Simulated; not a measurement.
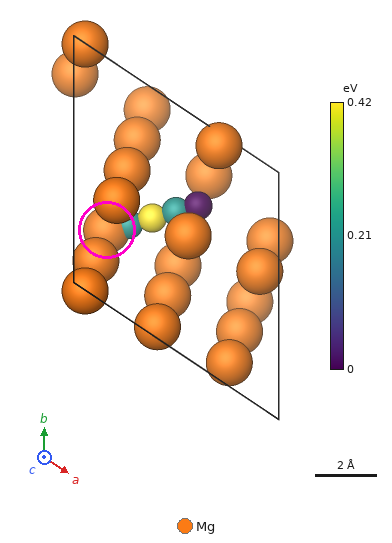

A search for the minimum-energy path of a defect cell of composition Mg with a Mg vacancy (19 atoms in the cell) by the nudged elastic band. Images are numbered from 0 (start) to 4 (end). The start is drawn whole; smaller spheres mark the moving atoms (Mg) in the later images, joined by lines and coloured by the energy of the image relative to the start. A spheres-only model of the reduced simulation cell (origin moved), seen along the c axis. The moving atom is ringed, with any periodic copies. Lengths and directions refer to the drawn axes.

Theory: DFT PBE, scalar-relativistic, plane waves, PAW.

Input file:
```yaml
crystal:
  lattice:
    - [4.5221932693, 2.2610966347, 6.783289904]
    - [4.5221932693, -2.2610966347, -6.783289904]
    - [-4.5221932693, 6.783289904, -2.2610966347]
  atoms:
    - { symbol: Mg, position: [0.6477875267, 0.9503194488, 0.1003100666] }
    - { symbol: Mg, position: [0.2496805512, 0.7499906178, 0.4974680779] }
    - { symbol: Mg, position: [0.1499906178, 0.4525225399, 0.1003100666] }
    - { symbol: Mg, position: [0.5985044208, 0.8000303925, 0.3985348133] }
    - { symbol: Mg, position: [0.4999564558, 0.5013919749, 0.0013484307] }
    - { symbol: Mg, position: [0.9522124733, 0.8496805512, 0.2996899334] }
    - { symbol: Mg, position: [0.2000303925, 0.6014955792, 0.8015259717] }
    - { symbol: Mg, position: [0.1000435442, 0.2986080251, 0.3986515693] }
    - { symbol: Mg, position: [0.55, 0.65, 0.7] }
    - { symbol: Mg, position: [0.0014955792, -3.03925e-05, 0.0014651867] }
    - { symbol: Mg, position: [0.4500093822, 0.3474774601, 0.2996899334] }
    - { symbol: Mg, position: [0.9013919749, 0.7000435442, 0.6014355191] }
    - { symbol: Mg, position: [0.8, 0.4, 0.2] }
    - { symbol: Mg, position: [0.05, 0.15, 0.7] }
    - { symbol: Mg, position: [0.3999696075, 0.1985044208, 0.5984740283] }
    - { symbol: Mg, position: [0.8525225399, 0.5522124733, 0.9025319221] }
    - { symbol: Mg, position: [0.7474774601, 0.2477875267, 0.4974680779] }
    - { symbol: Mg, position: [0.3503194488, 0.0500093822, 0.9025319221] }
    - { symbol: Mg, position: [0.6986080251, 0.0999564558, 0.7985644809] }
basis:
  ecutwfc: 420
kpoints:
  mp_grid: { grid: [4, 4, 4] }
hamiltonian:
  xc: pbe
scf:
  occupations: { method: gaussian, width: 0.1 }
output:
  forces: true
neb:
  images: 3
  f_tol: 0.05
  max_iterations: 60
  order_check: false
  final_atoms:
    - { symbol: Mg, position: [0.6500436509, 0.9486080754, 0.0986517263] }
    - { symbol: Mg, position: [0.2486080754, 0.7499563491, 0.4985644245] }
    - { symbol: Mg, position: [0.1485047934, 0.4500304357, 0.0985352291] }
    - { symbol: Mg, position: [0.6, 0.8, 0.4] }
    - { symbol: Mg, position: [0.5022121337, 0.4996804659, -0.0003099245] }
    - { symbol: Mg, position: [0.9499695643, 0.8485047934, 0.2984743578] }
    - { symbol: Mg, position: [0.1977878663, 0.6003195341, 0.8003099245] }
    - { symbol: Mg, position: [0.1, 0.3, 0.4] }
    - { symbol: Mg, position: [0.5514952066, 0.6499695643, 0.7014647709] }
    - { symbol: Mg, position: [9.6096e-06, -0.0025220581, -0.0003099245] }
    - { symbol: Mg, position: [0.4513919246, 0.3500436509, 0.3014355755] }
    - { symbol: Mg, position: [0.9003195341, 0.7000096096, 0.6025316678] }
    - { symbol: Mg, position: [0.7996804659, 0.3999903904, 0.1974683322] }
    - { symbol: Mg, position: [0.0499563491, 0.1513919246, 0.7013482737] }
    - { symbol: Mg, position: [0.4025220581, 0.2022121337, 0.6025316678] }
    - { symbol: Mg, position: [1.2974779419, 0.8977878663, 1.1974683322] }
    - { symbol: Mg, position: [0.7500304357, 0.2514952066, 0.5015256422] }
    - { symbol: Mg, position: [0.35, 0.05, 0.9] }
    - { symbol: Mg, position: [0.6999903904, 0.1025220581, 0.8003099245] }
  climbing: false
```

Run as
```bash
dft run input.yaml --threads 4 --pin off --max-ram 9216MiB --backend cpu --events-out ev --progress --plain --runs-dir out
```

What moves, how far, and at what cost in energy?

It is a vacancy jump: a nearby atom moves into the empty site and leaves its own site empty. A Mg atom travels furthest, 3.16 Å from end to end, roughly along [3 2 2], on a straight line. At the highest image its nearest neighbour (Mg) is 2.91 Å away, against 3.17 Å at the start, and the surrounding atoms stand up to 0.21 Å off the mean of their end positions. The barrier is about 0.42 eV in both directions, with image 2 at the top; the ends have the same energy. The band converged in 3 iterations. The largest component of the band force went from 0.61 to 0.021 eV/Å. No image climbed, so unless symmetry puts the highest image on the saddle point, the true maximum along this path can be higher.

Limits of the set-up: the periodic images lie only 8.5 Å apart, so the values are limited by the cell's size.

The run took 10 min on 4 threads of Arm Neoverse V1, on a shared host, peak memory 5 GiB.
